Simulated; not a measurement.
**Single-point calculation of WSi₂**

System: WSi₂ (slab, 12 atoms in the cell).
Method: DFT PBE, scalar-relativistic, plane waves, PAW, no spin polarisation.

The structure derives from an entry of the Crystallography Open Database. It belongs to a series of runs on one base structure; here: (1 0 1) slab cut from the bulk. Figures and captions count atoms from 1; the log counts them from 0 in places.

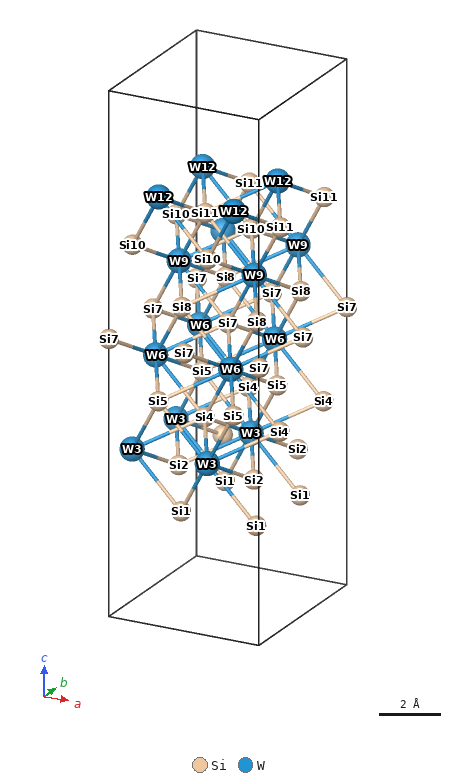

Figure 1. The structure as given in the input (ball-and-stick view of the 2 × 2 repeat of the cell, with the vacuum cut short, seen slightly off an axis; atoms are numbered from 1 in the order of the input).

**Input file**
```yaml
crystal:
  lattice:
    - [3.2289953256, 0.0, 0.0]
    - [-1.6144976628, 4.2518642008, 0.0]
    - [0.0, 0.0, 25.9491929706]
  atoms:
    - { symbol: Si, position: [0.7136657638, 0.4273315277, 0.2890263296] }
    - { symbol: Si, position: [0.4305179046, 0.8610358091, 0.3271124344] }
    - { symbol: W, position: [0.1441836684, 0.2883673368, 0.3656271375] }
    - { symbol: Si, position: [0.8578494322, 0.7156988644, 0.4041418406] }
    - { symbol: Si, position: [0.5747015729, 0.1494031459, 0.4422279454] }
    - { symbol: W, position: [0.2883673368, 0.5767346735, 0.4807426485] }
    - { symbol: Si, position: [0.0020331006, 0.0040662012, 0.5192573515] }
    - { symbol: Si, position: [0.7188852413, 0.4377704826, 0.5573434564] }
    - { symbol: W, position: [0.4325510051, 0.8651020103, 0.5958581594] }
    - { symbol: Si, position: [0.146216769, 0.2924335379, 0.6343728625] }
    - { symbol: Si, position: [0.8630689097, 0.7261378194, 0.6724589673] }
    - { symbol: W, position: [0.5767346735, 0.153469347, 0.7109736704] }
basis:
  ecutwfc: 420
kpoints:
  mp_grid: { grid: [11, 8, 1] }
hamiltonian:
  xc: pbe
scf:
  occupations: { method: gaussian, width: 0.1 }
output:
  forces: true
  eigenvalues: true
  write_density: true
  write_potential: true
  elf: true
  volumetric_format: npy
efield:
  axis: 3
  dipole_correction: true
  ramp_width: 0.04
```

Run as:
```bash
dft run input.yaml --threads 2 --pin off --max-ram 5632MiB --backend cpu --events-out ev --progress --plain --runs-dir out
```

**What the program printed**
```
Warning: crystal.symmetry: narrowed to the stabiliser of the k-point mesh — unitary ops 2 → 1; excluded 1 operation that carries a point of the 11×8×1 mesh (shift [0, 0, 0]) off the mesh (the run samples exactly the mesh kpoints.mp_grid names, as under crystal.symmetry.detect: false, and its converged state has the mesh's symmetry, not the crystal's; ε∞, the Born charges and the force constants of a linear response (`dielectric:` by the response, `phonons.method: dfpt`) are averaged over those of the crystal's operations that the state keeps within a tolerance, where `mesh_tensors`, `unaveraged_element` or `gamma_mean_max_change_ev_ang2` stands beside them; a row that `dielectric.field_direction` solves alone is averaged likewise, with nothing beside; a Γ-centred mesh of equal divisions is mapped onto itself by every operation and keeps the whole group, as does a half-shifted one under kpoints.further_shifts: images)
Engine: dft, x86_64-unknown-linux-gnu
Pseudopotentials: kind: paw
Pseudopotential: Si, paw, valence charge 4, recommended cutoff 420 eV (normal), Si.paw
Pseudopotential: W, paw, valence charge 14, recommended cutoff 420 eV (normal), W.paw
Functional definition: PBE
  parameter kappa = 0.804
  parameter beta = 0.06672455060314922
  exchange = pbe_x(kappa = kappa, mu = beta*pi^2/3)
  correlation = pbe_c(beta = beta)
Crystal: 12 atoms, lattice volume = 356.263 Å³
Basis set: ecut = 420 eV, 7017 PW (Γ), exchange–correlation on 48×64×360 points (8 copies of the dense FFT grid, shifted against one another)
Bands: 56, of which v1, the nominal top of the filled ones, is band 44 counted from 1 (43 counted from 0)
Symmetry: 1 space group operations
k-points: 45 of 88 (time reversal used)
Non-local potential: Si, projectors of the file, l = 0: 2, l = 1: 2, l = 2: 2
Non-local potential: W, projectors of the file, l = 0: 3, l = 1: 2, l = 2: 2, l = 3: 1
PAW form: soft (Blöchl's): semilocal exchange-correlation on the pseudo side does not see the compensation charge
PAW one-centre angular grid: Si, 110 points (default); XC on 64 Gauss nodes
PAW one-centre angular grid: W, 590 points (default); XC on 64 Gauss nodes
Initial density: superposition of atomic densities (neutral atoms: chi_scale 0, normalization atom), corrected by the library's trained network
Initial wavefunctions: pseudopotential atomic-orbital guess
Functional: x = pbe(κ = 0.804, μ = 0.2195149727645171), c = pbe(β = 0.06672455060314922)
SCF iter   1: F=—  HF=-46623.943214 eV  |F-HF|=—  |Δ(HF+E_count)|=         —  Δρ=5.54e-3  dr2=1.36e0  ethr=1.77e-3  p=0.039 e·Å  D=2.00e-2 V/Å  ΔV_dip=-0.52 eV  dr2_dipole=1.29e0  V_vac-E_F(+/−)=4.32/4.84 eV  ⟨swp⟩=11.5  Hψ=15016  notcnv=0
efield: sawtooth ramp at fractional position 0.9800 (placed from the atoms, in the widest stretch of the axis that holds none; the zero of the levels goes with the place), width 0.0400; the density the first Hamiltonian is built on has a dipole p = 0.039 e·Å; the dipole correction subtracts the counter field D = 2.00e-2 V/Å, which shifts the + side's vacuum level by -0.52 eV against the − side's; the planar-averaged density in the ramp window peaks in size at 4.2e-5 e/Å³
preconditioner: auto → LDOS  [metal: Δε(μ)=0.009 eV  Ē_g=6.644 eV  σ=0.100 eV  W_gap=0.05  n_scr=62 (ndim 8)  ℏωp=14.7 eV  f_vac=0.446  D(μ)=8.15/eV (n_scr^D=38)  β→1.0]
SCF iter   2: F=—  HF=-46623.899990 eV  |F-HF|=—  |Δ(HF+E_count)|=   4.32e-2  Δρ=2.56e-3  dr2=1.00e-1  ethr=1.55e-3  p=0.082 e·Å  D=4.16e-2 V/Å  ΔV_dip=-1.08 eV  dr2_dipole=1.92e-2  V_vac-E_F(+/−)=4.13/5.21 eV  ⟨swp⟩=1.9  Hψ=3045  notcnv=0  defer=115
SCF iter   3: F=—  HF=-46623.893901 eV  |F-HF|=—  |Δ(HF+E_count)|=   6.09e-3  Δρ=8.19e-4  dr2=1.13e-2  ethr=1.14e-4  p=0.088 e·Å  D=4.44e-2 V/Å  ΔV_dip=-1.15 eV  dr2_dipole=2.73e-3  V_vac-E_F(+/−)=4.12/5.28 eV  ⟨swp⟩=2.0  Hψ=3295  notcnv=0  defer=220
SCF iter   4: F=—  HF=-46623.893307 eV  |F-HF|=—  |Δ(HF+E_count)|=   5.95e-4  Δρ=3.04e-4  dr2=1.70e-3  ethr=1.28e-5  p=0.093 e·Å  D=4.72e-2 V/Å  ΔV_dip=-1.22 eV  dr2_dipole=9.33e-10  V_vac-E_F(+/−)=4.08/5.31 eV  ⟨swp⟩=2.2  Hψ=3603  notcnv=0  defer=220
SCF iter   5: F=—  HF=-46623.893225 eV  |F-HF|=—  |Δ(HF+E_count)|=   8.20e-5  Δρ=1.51e-4  dr2=5.49e-4  ethr=1.93e-6  p=0.097 e·Å  D=4.90e-2 V/Å  ΔV_dip=-1.27 eV  dr2_dipole=1.18e-5  V_vac-E_F(+/−)=4.06/5.33 eV  ⟨swp⟩=2.9  Hψ=4213  notcnv=0  defer=220
SCF iter   6: F=—  HF=-46623.893186 eV  |F-HF|=—  |Δ(HF+E_count)|=   3.83e-5  Δρ=4.83e-5  dr2=4.48e-5  ethr=6.23e-7  p=0.098 e·Å  D=4.99e-2 V/Å  ΔV_dip=-1.29 eV  dr2_dipole=3.20e-6  V_vac-E_F(+/−)=4.05/5.34 eV  ⟨swp⟩=2.4  Hψ=3430  notcnv=0  defer=220
SCF iter   7: F=—  HF=-46623.893192 eV  |F-HF|=—  |Δ(HF+E_count)|=   5.15e-6  Δρ=2.26e-5  dr2=8.25e-6  ethr=5.09e-8  p=0.099 e·Å  D=5.03e-2 V/Å  ΔV_dip=-1.31 eV  dr2_dipole=1.96e-6  V_vac-E_F(+/−)=4.04/5.34 eV  ⟨swp⟩=2.1  Hψ=3664  notcnv=0  defer=117
SCF iter   8: F=—  HF=-46623.893192 eV  |F-HF|=—  |Δ(HF+E_count)|=   1.36e-7  Δρ=9.00e-6  dr2=1.18e-6  ethr=9.38e-9  p=0.099 e·Å  D=5.04e-2 V/Å  ΔV_dip=-1.31 eV  dr2_dipole=3.29e-7  V_vac-E_F(+/−)=4.04/5.34 eV  ⟨swp⟩=2.2  Hψ=3645  notcnv=0  defer=116
SCF iter   9: F=—  HF=-46623.893192 eV  |F-HF|=—  |Δ(HF+E_count)|=   2.32e-7  Δρ=3.45e-6  dr2=1.86e-7  ethr=1.34e-9  p=0.099 e·Å  D=5.04e-2 V/Å  ΔV_dip=-1.31 eV  dr2_dipole=4.09e-8  V_vac-E_F(+/−)=4.03/5.34 eV  ⟨swp⟩=2.4  Hψ=4019  notcnv=0  defer=116
SCF iter  10: F=-46623.893192 eV  HF=-46623.893192 eV  |F-HF|=1.38e-8  |Δ(HF+E_count)|=   3.19e-8  Δρ=1.30e-6  dr2=2.02e-8  ethr=1.14e-10  p=0.099 e·Å  D=5.04e-2 V/Å  ΔV_dip=-1.31 eV  dr2_dipole=1.17e-8  V_vac-E_F(+/−)=4.03/5.34 eV  ⟨swp⟩=25.5  Hψ=25243  notcnv=0
SCF 1 converged in 10 iterations: F = -46623.893192 eV  dr2 = 2.02e-8
  greatest PAW one-centre occupation: 1.000 electrons in one spin orbital (limit 2), on the W atom at site 11 (counted from 0), in its partial waves of l = 0
```

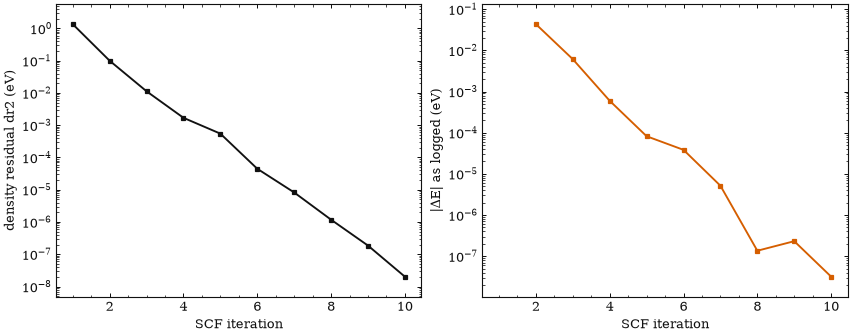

Figure 2. Convergence of the self-consistent field: density residual dr2 and size of the energy change against the SCF iteration. The residual falls at every step.

```
WARN: The output density's exchange-correlation potential varies sharply where the density is thin. Do not read a vacuum level from v_tot or v_xc, or from such a field of the output density. On a cell that repeats whose density bears no net charge and no dipole along the vacuum's axis use v_es (v_loc + v_h of the components); under efield.dipole_correction with no amplitude use v_es + v_field, which holds any external_charges[].barrier, or the levels of the report's work_function block, which leave it out; under a non-zero efield.amplitude the vacuum is tilted and has no level; on a cell that repeats and bears such a dipole with no correction it is tilted too, and efield.dipole_correction with no amplitude gives each side of its ramp a level where efield: is served; in a cell that repeats whose density bears a net charge (total_charge, or a fill off its count) it is curved and has none; of a slab under crystal.periodic whose density bears no net charge use v_es, which has a level on each side, short of where the two are joined; of another it falls or rises all the way out and has none; of a slab beside external_charges read slab_vacuum_level instead, which it has where they leave it neutral. The grid or the basis barely resolves most such structure, and the values can differ between equally converged runs; as a rule a tighter scf.convergence.dr2_threshold does not remove it. Where the density itself ripples (under the LDA too) a higher basis.ecutwfc lessens it. The files hold the spikes' plane waves up to the density's cutoff. Files: v_tot_of_output_density and the like, and their columns of v_z.tsv (output.write_potential); v_xc_of_output_density and the like, and their columns of v_comp_z.tsv (output.write_potential_components). Measured: with its Gaussian average of σ = 0.25 Å subtracted twice, the exchange-correlation potential is over 0.1 eV at 140 of the grid points where the equally averaged density (valence and model cores) is under 1e-3 e/Å³, and 0.212 eV at the most among them, at an averaged density of 4.0e-8 e/Å³. The input density's (outcome.potential() and, of a run that writes arrays, v_tot and v_xc) is over 0.1 eV, so measured, at 3 points of its own thin density, 0.112 eV at the most. See output.write_potential in the manual, Limitations
SCF converged after 10 iterations
Free energy (F): -46623.893192 eV
Harris-Foulkes:  -46623.893192 eV  (|F-HF|=1.38e-8)
Internal energy: -46623.851723 eV  (E = F + TS)
E sigma→0 (E₀):  -46623.872458 eV
Entropy (-TS):   -0.041469 eV (-3.456 meV/atom)
Fermi energy:    4.966119 eV
Dipole field:    D = 0.050328 V/Å  (p = 0.099088 e·Å, saw-weighted, corrected)
Work function:   Φ+ = 4.0350 eV   Φ− = 5.3410 eV
Levels:          The Fermi level and band energies are counted from a zero that moves with the ramp; work functions are not
--- Per-component energies (eV) ---
  E_band       = -1311.814589
  E_kinetic    = 2141.170779
  E_local      = -67918.347712  (includes V_loc(G=0)·N_el)
  E_nonlocal   = 205.747205
  E_hartree    = 33060.344551
  E_xc         = -1515.871204
  E_vxc        = -1338.304890  (∫ρ·V_xc dr)
  E_paw        = -38351.932938  (= ΣΔE_a)
  E_vpaw       = -520.772894  (= ΣTr[D̂ρ^β])
  E_aug_tail   = -0.000245  (compensation charges beyond the density's cutoff)
  E_efield     = 0.002493  (sawtooth field / dipole correction)
  E_vefield    = -1.991308  (∫n·V_field dr)
  E_ewald      = 25755.035348
  E_smearing   = -0.041469  (= −TS)
  E_closure    = -0.000000  (closes the sum)
  Σ components = -46623.893192   (vs F -46623.893192, Δ=0.00e0)
--- Forces (eV/Å), atoms counted from 1 ---
  atom   1  Si    -0.00306048    -0.02264500    -0.34339848
  atom   2  Si    -0.00023373     0.19849464    -0.41815272
  atom   3  W      0.00073839    -0.15002583     1.11566793
  atom   4  Si     0.00489640     0.12748040    -0.37015466
  atom   5  Si    -0.00082946    -0.12881752    -0.22001170
  atom   6  W     -0.00303191     0.05579289     0.35090137
  atom   7  Si     0.00094942     0.01570249    -0.09745320
  atom   8  Si    -0.00128821    -0.04538932     0.05248351
  atom   9  W      0.00392866    -0.04092940    -0.29896845
  atom  10  Si     0.00498586     0.14924004     0.97521831
  atom  11  Si     0.00601050    -0.47037077     1.33691225
  atom  12  W     -0.01306608     0.31146985    -2.08298367
  max |Σ_I F_I| component: 6.05e-5 eV/Å
--- Band table (eV; the first three rows and the last of 45) ---
  k-point 0: bands = ["-68.8774", "-68.6283", "-68.6211", "-68.4966", "-33.2879", "-33.0514", "-33.0272", "-32.9569", "-32.9451", "-32.9136", "-32.8992", "-32.8908", "-32.8891", "-32.8319", "-32.7992", "-32.7538", "-8.4244", "-7.5804", "-6.3801", "-4.8888", "-3.4498", "-2.0640", "-1.4822", "-0.6664", "-0.1725", "0.1534", "0.3415", "0.8598", "1.2988", "1.5207", "1.9408", "2.2091", "2.6161", "2.6682", "2.6996", "2.7448", "3.0995", "3.2358", "3.7370", "4.2419", "4.2459", "4.4085", "4.6907", "4.8619", "5.2616", "5.7416", "6.5247", "7.1436", "7.1969", "7.6369", "7.8347", "8.2618", "8.2985", "8.3367", "8.7240", "8.8854"]
  k-point 1: bands = ["-68.8774", "-68.6283", "-68.6211", "-68.4966", "-33.2878", "-33.0517", "-33.0279", "-32.9570", "-32.9452", "-32.9151", "-32.8993", "-32.8916", "-32.8892", "-32.8323", "-32.8000", "-32.7539", "-8.2772", "-7.4396", "-6.2516", "-4.8058", "-3.4455", "-2.5748", "-1.7858", "-1.1810", "-0.7568", "0.1192", "0.3437", "1.2940", "1.5862", "1.9347", "2.2002", "2.3570", "2.6705", "2.7199", "2.7300", "2.8323", "3.1844", "3.1893", "3.6511", "4.2907", "4.3157", "4.5071", "4.7376", "4.9144", "5.3289", "5.7511", "6.3484", "7.0024", "7.2182", "7.4394", "7.7544", "7.9332", "8.1325", "8.2744", "8.3417", "8.6159"]
  k-point 2: bands = ["-68.8774", "-68.6283", "-68.6211", "-68.4966", "-33.2875", "-33.0525", "-33.0294", "-32.9571", "-32.9455", "-32.9186", "-32.8996", "-32.8936", "-32.8894", "-32.8334", "-32.8017", "-32.7541", "-7.8461", "-7.0294", "-5.8869", "-4.6025", "-3.8069", "-3.4407", "-2.5715", "-1.7548", "-1.5184", "-0.1088", "0.7030", "1.3831", "1.8409", "2.1576", "2.6165", "2.7166", "2.7381", "2.8853", "3.0244", "3.0825", "3.2513", "3.3185", "3.7517", "4.1965", "4.4240", "4.8473", "4.8718", "5.0260", "5.4898", "5.7526", "5.8676", "6.5277", "6.9351", "7.1627", "7.2403", "7.5959", "7.7610", "7.9444", "8.0831", "8.5888"]
  k-point 44: bands = ["-68.8712", "-68.6215", "-68.6143", "-68.4898", "-33.2687", "-33.1296", "-33.0966", "-33.0825", "-33.0284", "-33.0092", "-32.9490", "-32.9237", "-32.8956", "-32.8718", "-32.8113", "-32.7796", "-5.3792", "-4.7982", "-4.1836", "-3.6791", "-3.4585", "-2.9343", "-2.1527", "-1.3358", "-0.7919", "-0.7565", "-0.2413", "-0.0614", "0.2733", "1.0076", "1.1515", "1.6936", "1.9087", "2.1839", "2.4687", "2.5314", "2.6886", "2.7482", "3.0481", "3.1866", "3.4539", "3.8441", "4.4949", "4.7666", "5.1806", "5.9962", "6.4173", "6.5852", "6.8944", "7.3821", "7.7343", "7.7738", "7.9371", "8.1292", "8.2884", "8.4750"]
```

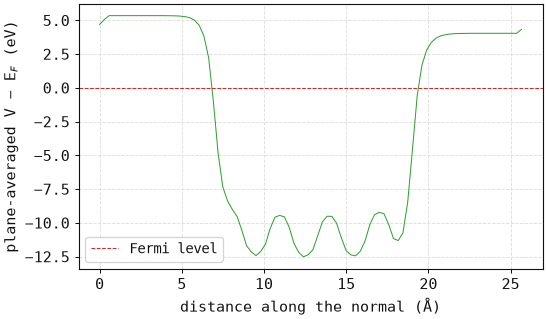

Figure 3. Plane average of the electrostatic potential energy of an electron across the cell, from the Fermi level. The vacuum level lies 4.04 eV above the Fermi level on the upper side and 5.34 eV on the lower.

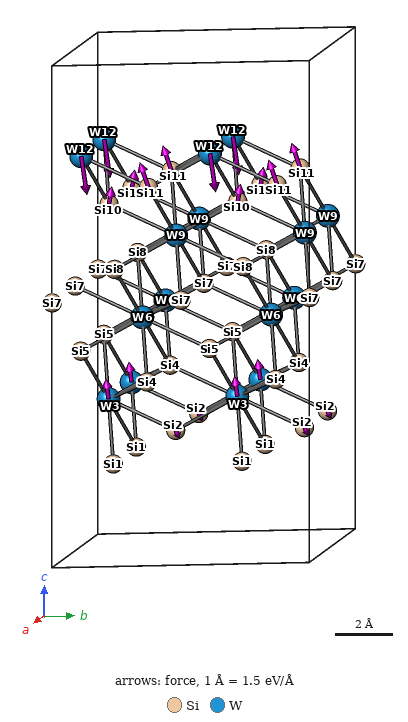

Figure 4. Forces on the atoms as pink arrows (ball-and-stick view of the 2 × 2 repeat of the cell, with the vacuum cut short, seen slightly off an axis; atoms are numbered from 1 in the order of the input); the smallest are left out. The largest act on W12 (2.11 eV/Å); Si11 (1.42 eV/Å); W3 (1.13 eV/Å); Si10 (0.99 eV/Å). The geometry is not a stationary point of this energy.

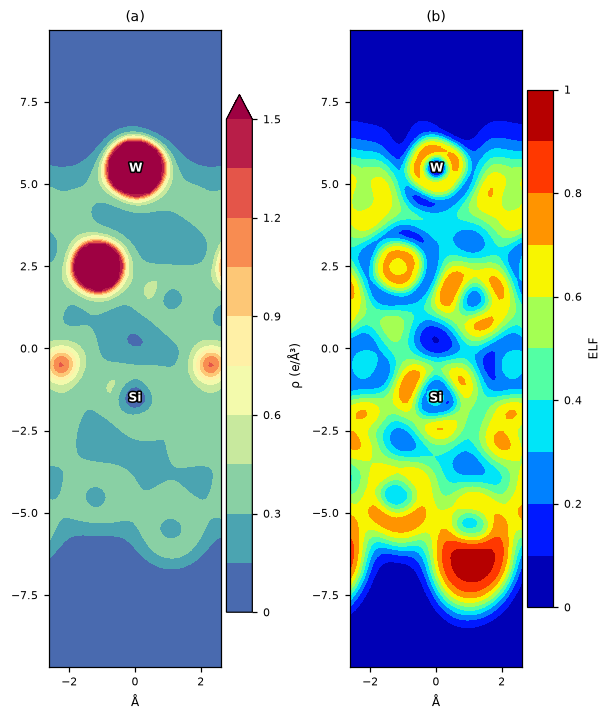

Figure 5. (a) valence pseudo-density; (b) ELF on the (100) plane of the calculation cell, a cut from vacuum to vacuum. The plane passes through Si and W nuclei. The density dies away to nearly zero in the vacuum. The strong features right at W lie inside the PAW spheres (semicore, d or f shells) and say nothing about bonding. The plotted fields are those of the smooth pseudo-waves, so they aren't physical inside the PAW spheres.

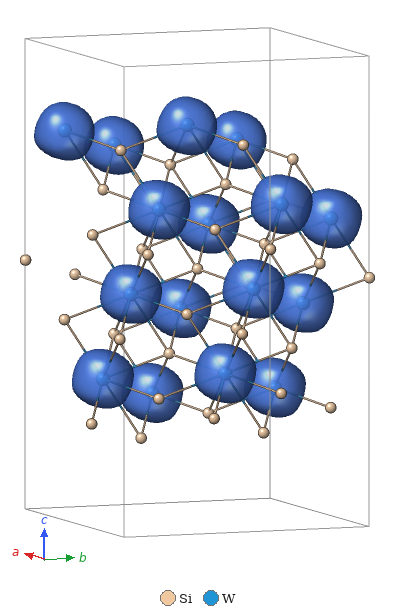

Figure 6. Isosurface of the valence charge density (pseudo) at 0.5 e/Å³ (blue), seen at an oblique angle. Sticks mark near contacts. At this value the density breaks into separate islands; it holds about 45 % of the electrons treated as valence (semicore included). It is pinched off along the Si–W (2.63 Å) contacts. On the grid the lowest density along these lines, outside the cores, is 0.4 e/Å³ (Si–W, 2.63 Å).

**Results in brief**

| quantity | value |
| --- | --- |
| outcome | converged |
| electrons treated | 88 |
| free energy | −46623.8932 eV |
| work function, top face | 4.04 eV |
| work function, bottom face | 5.34 eV |
| Fermi energy | 4.966 eV |
| gap on the k-point mesh | none (metallic) |
| work function (upper face) | 4.04 eV |
| largest force (length of the vector) | 2.106 eV/Å |
| hardware | 2 threads of Intel Xeon (Granite Rapids), 128 GiB of memory available, shared host |
| wall time | 35 s (CPU time 68 s) |
| peak memory | 1 GiB |

**Remarks**

Warnings of the run: the k-point mesh lowers the symmetry that the run can use; the exchange-correlation potential is rough where the density is thin. Spin–orbit coupling is left out, which matters for W.
